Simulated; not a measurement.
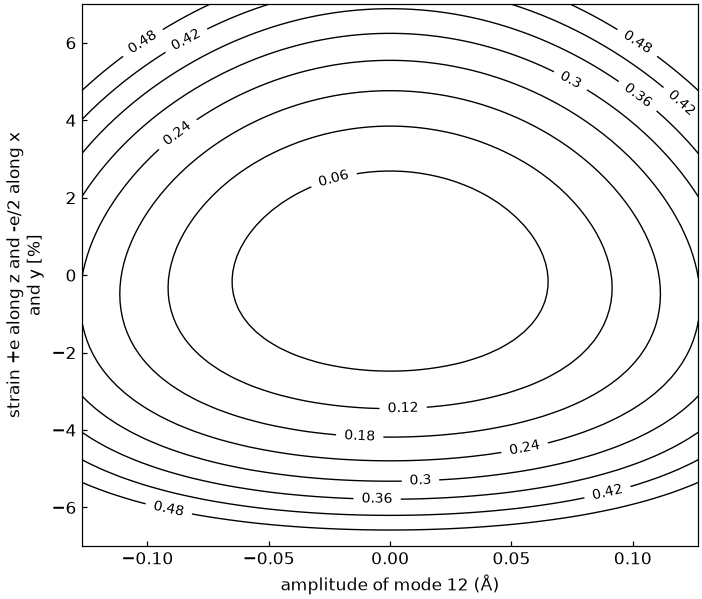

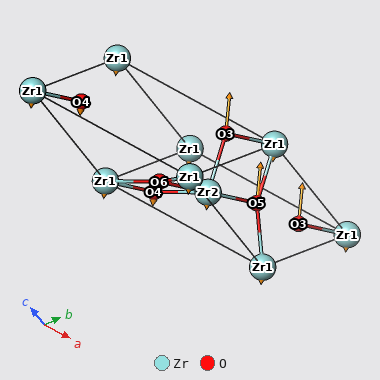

Energy landscape of ZrO2 (I4_1/amd, No. 141; 6 atoms in the cell). The energy is mapped over a normal mode and a strain (zone-centre modes of the 6-atom cell of this scan) (x along [1 0 0], y along [0 1 0], z along [0 0 1] of the conventional cell). The first coordinate is: amplitude of mode 12 (454 cm⁻¹), largest displacement in the unstrained cell; the second: strain +e along z and -e/2 along x and y. Nothing is relaxed (the pattern is fixed in fractional coordinates). Grid: 9 × 7 points; 35 points were computed and 28 follow by symmetry. Points are written as (first, second). Energies: eV per cell, counted from the lowest grid point. Computed with DFT PBEsol, scalar-relativistic, plane waves, PAW. Settings: cutoff 520 eV, k-mesh 8×8×8, gaussian smearing 0.05 eV, no spin polarisation.

In the figure: contour lines labelled in eV (none above 0.48). Between grid points the surface is interpolated. The second picture is the structure at the lowest point

**Where are the wells?**

The lowest grid point is at (0.000 Å, 0.00 %). It is the only kind of minimum in the scanned range. The highest grid point, (−0.127 Å, −7.00 %), lies 0.706 eV above the lowest. The gap on the k-mesh is 3.9 eV at the lowest point and runs from 3.5 to 4.5 eV over the map.

Each point was launched as `dft run input.yaml --threads 2 --pin off --max-ram 4096MiB --backend cpu --events-out ev --progress --plain --runs-dir out`. The whole map (35 points run) took 16 min on 2 threads of Arm Neoverse N1, on a shared host.

PAW datasets: the set soft_1.
